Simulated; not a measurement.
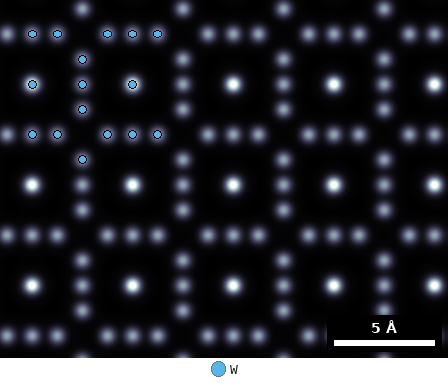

HAADF-like image of W (Pm-3n, No. 223) along [001]. The image is simulated as a sum over atoms of Z^1.8, blurred by a 0.57 Å probe (no channelling). The probe carries 15 % of its weight in a tail 2.5 times as wide. The display is stretched by a gamma of 0.8; percentages refer to the linear signal. Model: the end point of a relaxation with DFT, r2SCAN, plane waves (500 eV) with PAW, scalar-relativistic.

Coloured dots in one corner mark the columns of the model.

Q: Describe what the image shows.

A: The columns repeat on a square net with a repeat of 5.05 Å (plane group p4mm). The brightest columns hold 2 W per repeat; in falling brightness follow 1 W (about 50 %). Brightness is counted from the darkest point of the image. The shortest distance between visible columns is 1.26 Å in projection (between W columns). Along the beam the structure repeats every 5.05 Å (by the cell; the image doesn't show it).

| column | atoms along the beam per repeat | peak brightness |
| --- | --- | --- |
| W | 2 W | 100 % |
| W | 1 W | 50 % |

Cost: the r2SCAN relaxation behind this (8 atoms in its input) took 49 s of wall time on 2 threads (processor not recorded). The program was a development build.
